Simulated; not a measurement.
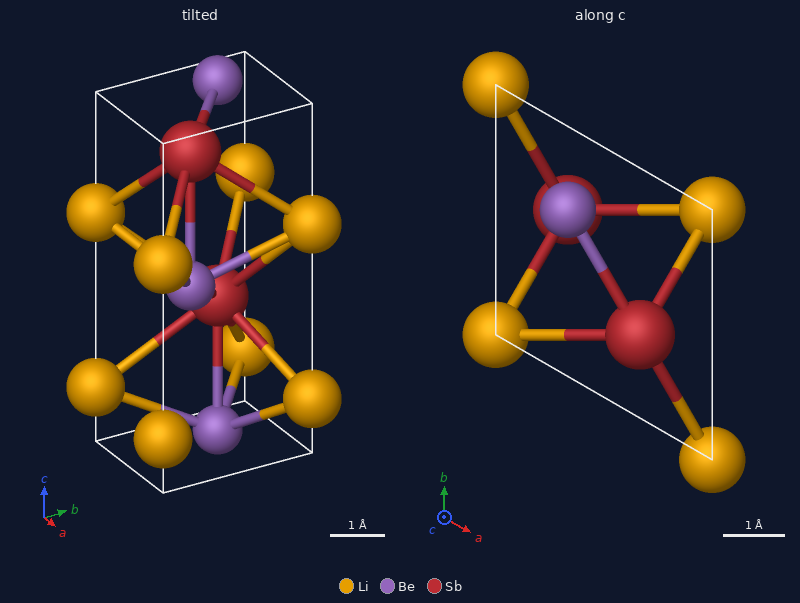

View slightly off an axis and along the c axis, drawn as a ball-and-stick model. Thin lines show the conventional unit cell, with boundary atoms drawn in all their periodic places.

LiBeSb, space group P6_3mc (No. 186), a = 4.163 Å, b = 4.163 Å, c = 6.769 Å, α = 90.00°, β = 90.00°, γ = 120.00°. Its origin is a structure as deposited in the Crystallography Open Database. Earlier steps of the study may have refined or changed the cell and positions. The program was used for an electronic-structure calculation on it.

This one geometry was computed with an electronic-structure code (DFT, plane waves, PAW) at six levels of theory: dielectric-dependent PBE0 (fraction 1/eps_inf of PBE), PBE with spin-orbit coupling, r2SCAN, HSE06, LDA and PBE. It was relaxed beforehand with r2SCAN.

### Which level gives the highest pressure at this volume, and what does that say about its equilibrium volume?

Highest: dielectric-dependent PBE0 (fraction 1/eps_inf of PBE) (-0.2 GPa), PBE with spin-orbit coupling (0.1 GPa), r2SCAN (0.0 GPa) and PBE (0.1 GPa), which points to the largest equilibrium volume. Lowest, with the smallest volume: LDA (-3.4 GPa). Levels within 0.5 GPa of each other can't be told apart.

### How does the band gap change with the level of theory?

PBE with spin-orbit coupling: a gap of 0.68 eV, indirect; PBE: a gap of 0.87 eV, indirect; LDA: a gap of 0.93 eV, indirect; r2SCAN: a gap of 1.13 eV, indirect; dielectric-dependent PBE0 (fraction 1/eps_inf of PBE): a gap of 1.19 eV, indirect; HSE06: a gap of 1.33 eV, indirect.

### Collect the results in a table.

| level | cutoff (eV) | k-mesh of the run's cell | gap (eV) | pressure (GPa) |
| --- | --- | --- | --- | --- |
| dielectric-dependent PBE0 (fraction 1/eps_inf of PBE) | 420 | 6×6×2 | 1.19 | -0.2 |
| PBE with spin-orbit coupling | 420 | 12×12×4 | 0.68 | 0.1 |
| r2SCAN | 500 | 12×12×4 | 1.13 | 0.0 |
| HSE06 | 420 | 6×6×2 | 1.33 | -0.9 |
| LDA | 420 | 12×12×4 | 0.93 | -3.4 |
| PBE | 420 | 12×12×4 | 0.87 | 0.1 |

Gaps are taken on the k-mesh, the band path or extra points of each run.

Cost: 6 timed runs behind this (inputs of 6 atoms) took 7.6 s to 3.5 min of wall time each (median 27 s), on 2 threads of AMD EPYC 7R13 (Zen 3), plus one NVIDIA H100 GPU for 3 of the runs. For example: LDA single point, 7.6 s on 2 threads; PBE band structure, 11 s on 2 threads; r2SCAN single point, 16 s on 2 threads; HSE06 single point, 41 s on one NVIDIA H100 GPU, with 2 threads. Each time covers all that its run computed. The hosts were shared, and the program was a development build.
